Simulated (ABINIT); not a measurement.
# Geometry relaxation, with input and output: TiRh (part 1 of 2)

- system: TiRh (Pm-3m, 2 atoms in the cell)
- method: Kohn-Sham DFT of a periodic cell, PBE, JTH PAW PBE v2.0, no spin polarisation (ABINIT 10.8.3)

The structure derives from a Materials Project entry.

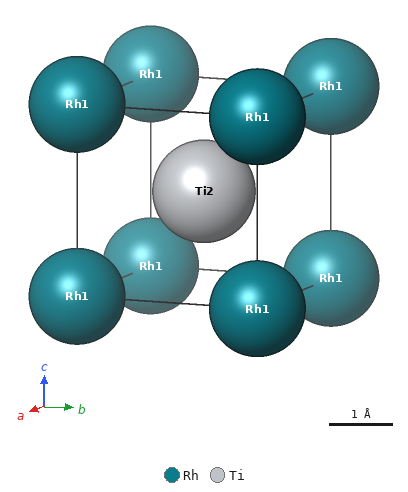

Fig. 1: The starting structure (spheres-only view of the cell of the calculation, seen slightly off an axis; atoms are numbered from 1 in the order of the input).

Key numbers

```csv
quantity,value
outcome,converged
space group (tolerance 0.01 Å),Pm-3m (221)
electrons treated,29
free energy,−4629.2705 eV
Fermi energy,12.496 eV
gap on the k-point mesh,none (metallic)
pressure,0.00 GPa
final volume,30.05 Å³
largest force (length of the vector) at the end,under 0.001 eV/Å
final cell,"a = 3.109 Å, b = 3.109 Å, c = 3.109 Å, α = 90.00°, β = 90.00°, γ = 90.00°"
hardware,"1 thread of AMD EPYC (Zen 3), 64 GiB of memory available, shared host"
wall time,43 s
peak memory,0.11 GiB
```

Input file
```
# Pseudopotentials
pp_dirpath "./"
pseudos "Rh.GGA_PBE-JTH.xml, Ti.GGA_PBE-JTH.xml"

# Structure
acell 3*1.0 Angstrom
rprim
     3.1152020000     0.0000000000     0.0000000000
     0.0000000000     3.1152020000     0.0000000000
     0.0000000000     0.0000000000     3.1152020000
ntypat 2
znucl 45 22
natom 2
typat 1 2
chkprim 0
chksymtnons 0
tolsym 1.0e-6
xred
            0.0            0.0            0.0
            1/2            1/2            1/2

# Plane-wave basis
ecut 435.382180 eV
pawecutdg 32.0
pawxcdev 0
ecutsm 0.5

# k points
kptopt 1
ngkpt 7 7 7
nshiftk 1
shiftk 0.0 0.0 0.0

# Exchange and correlation
ixc 11

# Bands and occupations
nband 19
occopt 3
tsmear 0.05 eV

# SCF cycle
nstep 80
tolvrs 1.0e-10

# Output
iomode 3
prteig 0
prtebands 0
prtwf 0
prtden 0

# Relaxation
ionmov 2
optcell 2
ntime 50
tolmxf 2.0e-5
dilatmx 1.08
```

Run as:
```bash
abinit run.abi > log 2>&1
```

Log
```
.Version 10.8.3 of ABINIT
 Symmetries : space group Pm -3 m (#221); Bravais cP (primitive cubic)
================================================================================
 Values of the parameters that define the memory need of the present run
     intxc =       0    ionmov =       2      iscf =      17    lmnmax =      18
     lnmax =       6     mgfft =      24  mpssoang =       3    mqgrid =    3001
     natom =       2  nloc_mem =       2    nspden =       1   nspinor =       1
    nsppol =       1      nsym =      48    n1xccc =       1    ntypat =       2
    occopt =       3   xclevel =       2
       mpw =         808          nfft =       13824          nkpt =          20
 PAW method is used; the additional fine FFT grid is defined by:
   mgfftf=        36    nfftf =     46656
================================================================================
================================================================================

--------------------------------------------------------------------------------
------------- Echo of variables that govern the present computation ------------
--------------------------------------------------------------------------------
 -outvars: echo values of preprocessed input variables --------
            acell      1.8897261259E+00  1.8897261259E+00  1.8897261259E+00 Bohr
              amu      1.02905500E+02  4.78800000E+01
          chkprim           0
      chksymtnons           0
          dilatmx      1.08000000E+00
             ecut      1.60000000E+01 Hartree
           ecutsm      5.00000000E-01 Hartree
           ionmov           2
              ixc          11
         kptrlatt        7    0    0      0    7    0      0    0    7
          kptrlen      4.12081502E+01
            natom           2
            nband          19
            ngfft          24      24      24
          ngfftdg          36      36      36
             nkpt          20
            nstep          80
             nsym          48
            ntime          50
           ntypat           2
           occopt           3
          optcell           2
        pawecutdg      3.20000000E+01 Hartree
         pawxcdev           0
           prtden           0
        prtebands           0
           prteig           0
            prtwf           0
            rprim      3.1152020000E+00  0.0000000000E+00  0.0000000000E+00
                       0.0000000000E+00  3.1152020000E+00  0.0000000000E+00
                       0.0000000000E+00  0.0000000000E+00  3.1152020000E+00
          spgroup         221
           tolmxf      2.00000000E-05
           tolsym      1.00000000E-06
           tolvrs      1.00000000E-10
           tsmear      1.83746611E-03 Hartree
            typat      1  2
           useylm           1
           xangst      0.0000000000E+00  0.0000000000E+00  0.0000000000E+00
                       1.5576010000E+00  1.5576010000E+00  1.5576010000E+00
            xcart      0.0000000000E+00  0.0000000000E+00  0.0000000000E+00
                       2.9434393034E+00  2.9434393034E+00  2.9434393034E+00
             xred      0.0000000000E+00  0.0000000000E+00  0.0000000000E+00
                       5.0000000000E-01  5.0000000000E-01  5.0000000000E-01
            znucl       45.00000   22.00000

================================================================================

 chkinp: Checking input parameters for consistency.

================================================================================
== DATASET  1 ==================================================================

--- !DatasetInfo
iteration_state: {dtset: 1, }
dimensions: {natom: 2, nkpt: 20, mband: 19, nsppol: 1, nspinor: 1, nspden: 1, mpw: 808, }
cutoff_energies: {ecut:  16.0, pawecutdg:  32.0, }
electrons: {nelect:   2.90000000E+01, charge:   0.00000000E+00, occopt:   3.00000000E+00, tsmear:   1.83746611E-03, }
meta: {optdriver: 0, ionmov: 2, optcell: 2, iscf: 17, paral_kgb: 0, }
...

 Exchange-correlation functional for the present dataset will be:
  GGA: Perdew-Burke-Ernzerhof functional - ixc=11
  J.P.Perdew, K.Burke, M.Ernzerhof, PRL 77, 3865 (1996)

 Real(R)+Recip(G) space primitive vectors, cartesian coordinates (Bohr,Bohr^-1):
 R(1)=  5.8868786  0.0000000  0.0000000  G(1)=  0.1698693  0.0000000  0.0000000
 R(2)=  0.0000000  5.8868786  0.0000000  G(2)=  0.0000000  0.1698693  0.0000000
 R(3)=  0.0000000  0.0000000  5.8868786  G(3)=  0.0000000  0.0000000  0.1698693
 Unit cell volume ucvol=  2.0401178E+02 bohr^3
 Angles (23,13,12)=  9.00000000E+01  9.00000000E+01  9.00000000E+01 degrees

 Coarse grid specifications (used for wave-functions):

 getcut: wavevector=  0.0000  0.0000  0.0000  ngfft=  24  24  24
         ecut(hartree)=     18.662   => boxcut(ratio)=   2.09642

 Fine grid specifications (used for densities):

 getcut: wavevector=  0.0000  0.0000  0.0000  ngfft=  36  36  36
         ecut(hartree)=     37.325   => boxcut(ratio)=   2.22358

 getcut : COMMENT -
  Note that boxcut > 2.2 ; recall that boxcut=Gcut(box)/Gcut(sphere) = 2
  is sufficient for exact treatment of convolution.
  Such a large boxcut is a waste : you could raise ecut
  e.g. ecut=   46.136495 Hartrees makes boxcut=2

--- Pseudopotential description ------------------------------------------------
- pspini: atom type   1  psp file is ./Rh.GGA_PBE-JTH.xml
 Pseudopotential format is: paw10
 basis_size (lnmax)=  6 (lmn_size= 18), orbitals=   0   0   1   1   2   2
 Spheres core radius: rc_sph= 2.21251062
 Shapefunction is SIN type: shapef(r)=[sin(pi*r/rshp)/(pi*r/rshp)]**2
 Radius for shape functions =  2.00372819
 Compensation charge density is not taken into account in XC energy/potential

- pspini: atom type   2  psp file is ./Ti.GGA_PBE-JTH.xml
 Pseudopotential format is: paw10
 basis_size (lnmax)=  6 (lmn_size= 18), orbitals=   0   0   1   1   2   2
 Spheres core radius: rc_sph= 2.30802695
 Shapefunction is BESSEL type: shapef(r,l)=aa(1,l)*jl(q(1,l)*r)+aa(2,l)*jl(q(2,l)*r)
 Radius for shape functions =  2.01037111
 Compensation charge density is not taken into account in XC energy/potential

   1.37791458E+03                                ecore*ucvol(ha*bohr**3)
--------------------------------------------------------------------------------

================================================================================

=== [ionmov= 2] Broyden-Fletcher-Goldfarb-Shanno method (forces)
================================================================================

--- Iteration: ( 1/50) Internal Cycle: (1/1)
--------------------------------------------------------------------------------

---SELF-CONSISTENT-FIELD CONVERGENCE--------------------------------------------

--- !BeginCycle
iteration_state: {dtset: 1, itime: 1, icycle: 1, }
solver: {iscf: 17, nstep: 80, nline: 4, wfoptalg: 10, }
tolerances: {tolvrs: 1.00E-10, }
...

     iter   Etot(hartree)      deltaE(h)  residm     nres2
 ETOT  1  -167.18041126556    -1.672E+02 8.957E+00 3.643E+01
 ETOT  2  -170.75225421171    -3.572E+00 2.036E-01 1.438E+02
 ETOT  3  -170.21211058348     5.401E-01 3.079E-01 3.405E+01
 ETOT  4  -170.23262111766    -2.051E-02 1.727E-02 3.356E+01
 ETOT  5  -170.17127555493     6.135E-02 3.125E-03 1.554E+01
 ETOT  6  -170.18195148738    -1.068E-02 3.062E-02 4.906E+01
 ETOT  7  -170.12727451884     5.468E-02 2.812E-02 3.234E+00
 ETOT  8  -170.18180894908    -5.453E-02 1.441E-02 4.866E+01
 ETOT  9  -170.13886019467     4.295E-02 5.024E-03 1.261E+01
 ETOT 10  -170.13205270690     6.807E-03 1.651E-02 5.806E+00
 ETOT 11  -170.12228927050     9.763E-03 2.601E-03 2.168E-01
 ETOT 12  -170.12495073290    -2.661E-03 8.411E-04 1.193E+00
 ETOT 13  -170.12444015645     5.106E-04 2.403E-04 7.849E-01
 ETOT 14  -170.12461601244    -1.759E-04 5.936E-05 8.355E-01
 ETOT 15  -170.12574534985    -1.129E-03 1.654E-04 1.122E+00
 ETOT 16  -170.12497841848     7.669E-04 1.378E-03 1.059E+00
 ETOT 17  -170.12583424278    -8.558E-04 3.428E-04 1.608E+00
 ETOT 18  -170.12241334630     3.421E-03 5.195E-04 2.673E-03
 ETOT 19  -170.12253264377    -1.193E-04 3.153E-05 1.694E-03
 ETOT 20  -170.12253122359     1.420E-06 8.732E-06 8.032E-04
 ETOT 21  -170.12253123779    -1.420E-08 9.917E-06 6.908E-04
 ETOT 22  -170.12253021642     1.021E-06 2.204E-06 3.744E-05
 ETOT 23  -170.12253015985     5.657E-08 4.448E-06 1.281E-05
 ETOT 24  -170.12253015103     8.826E-09 9.416E-07 2.773E-06
 ETOT 25  -170.12253014505     5.978E-09 1.133E-06 2.566E-08
 ETOT 26  -170.12253014517    -1.234E-10 3.510E-07 9.563E-09
 ETOT 27  -170.12253014516     1.731E-11 4.985E-07 3.850E-10
 ETOT 28  -170.12253014516    -1.421E-13 1.392E-07 2.882E-11

 At SCF step   28       nres2   =  2.88E-11 < tolvrs=  1.00E-10 =>converged.

 Cartesian components of stress tensor (hartree/bohr^3)
  sigma(1 1)=  3.73878814E-05  sigma(3 2)=  0.00000000E+00
  sigma(2 2)=  3.73878814E-05  sigma(3 1)=  0.00000000E+00
  sigma(3 3)=  3.73878814E-05  sigma(2 1)=  0.00000000E+00

--- !ResultsGS
iteration_state: {dtset: 1, itime: 1, icycle: 1, }
comment   : Summary of ground state results
lattice_vectors:
- [  5.8868786,   0.0000000,   0.0000000, ]
- [  0.0000000,   5.8868786,   0.0000000, ]
- [  0.0000000,   0.0000000,   5.8868786, ]
lattice_lengths: [   5.88688,    5.88688,    5.88688, ]
lattice_angles: [ 90.000,  90.000,  90.000, ] # degrees, (23, 13, 12)
lattice_volume:   2.0401178E+02
convergence: {deltae: -1.421E-13, res2:  2.882E-11, residm:  1.392E-07, diffor: null, }
etotal    :  -1.70122530E+02
entropy   :   0.00000000E+00
fermie    :   4.55575322E-01
cartesian_stress_tensor: # hartree/bohr^3
- [  3.73878814E-05,   0.00000000E+00,   0.00000000E+00, ]
- [  0.00000000E+00,   3.73878814E-05,   0.00000000E+00, ]
- [  0.00000000E+00,   0.00000000E+00,   3.73878814E-05, ]
pressure_GPa:  -1.1000E+00
xred      :
- [  0.0000E+00,   0.0000E+00,   0.0000E+00, Rh]
- [  5.0000E-01,   5.0000E-01,   5.0000E-01, Ti]
cartesian_forces: # hartree/bohr
- [ -0.00000000E+00,  -0.00000000E+00,  -0.00000000E+00, ]
- [ -0.00000000E+00,  -0.00000000E+00,  -0.00000000E+00, ]
force_length_stats: {min:   0.00000000E+00, max:   0.00000000E+00, mean:   0.00000000E+00, }
...

 Integrated electronic density in atomic spheres:
 ------------------------------------------------
 Atom  Sphere_radius  Integrated_density
    1        2.21251         14.92874738
    2        2.30803         10.15524955

---OUTPUT-----------------------------------------------------------------------

 Cartesian coordinates (xcart) [bohr]
  0.00000000000000E+00  0.00000000000000E+00  0.00000000000000E+00
  2.94343930344009E+00  2.94343930344009E+00  2.94343930344009E+00
 Reduced coordinates (xred)
  0.00000000000000E+00  0.00000000000000E+00  0.00000000000000E+00
  5.00000000000000E-01  5.00000000000000E-01  5.00000000000000E-01
 Cartesian forces (fcart) [Ha/bohr]; max,rms= 0.00000E+00 0.00000E+00 (free atoms)
 -0.00000000000000E+00 -0.00000000000000E+00 -0.00000000000000E+00
 -0.00000000000000E+00 -0.00000000000000E+00 -0.00000000000000E+00
 Gradient of E wrt nuclear positions in reduced coordinates (gred)
  0.00000000000000E+00  0.00000000000000E+00  0.00000000000000E+00
  0.00000000000000E+00  0.00000000000000E+00  0.00000000000000E+00
 Scale of Primitive Cell (acell) [bohr]
  1.88972612590778E+00  1.88972612590778E+00  1.88972612590778E+00
 Real space primitive translations (rprimd) [bohr]
  5.88687860688017E+00  0.00000000000000E+00  0.00000000000000E+00
  0.00000000000000E+00  5.88687860688017E+00  0.00000000000000E+00
  0.00000000000000E+00  0.00000000000000E+00  5.88687860688017E+00
 Unitary Cell Volume (ucvol) [Bohr^3]=  2.04011778083320E+02
 Angles (23,13,12)= [degrees]
  9.00000000000000E+01  9.00000000000000E+01  9.00000000000000E+01
 Lengths [Bohr]
  5.88687860688017E+00  5.88687860688017E+00  5.88687860688017E+00
 Stress tensor in cartesian coordinates (strten) [Ha/bohr^3]
  3.73878813854644E-05  0.00000000000000E+00  0.00000000000000E+00
  0.00000000000000E+00  3.73878813854714E-05  0.00000000000000E+00
  0.00000000000000E+00  0.00000000000000E+00  3.73878813855061E-05
 Total energy (etotal) [Ha]= -1.70122530145157E+02

--- Iteration: ( 2/50) Internal Cycle: (1/1)
--------------------------------------------------------------------------------

---SELF-CONSISTENT-FIELD CONVERGENCE--------------------------------------------

--- !BeginCycle
iteration_state: {dtset: 1, itime: 2, icycle: 1, }
solver: {iscf: 17, nstep: 80, nline: 4, wfoptalg: 10, }
tolerances: {tolvrs: 1.00E-10, }
...
```
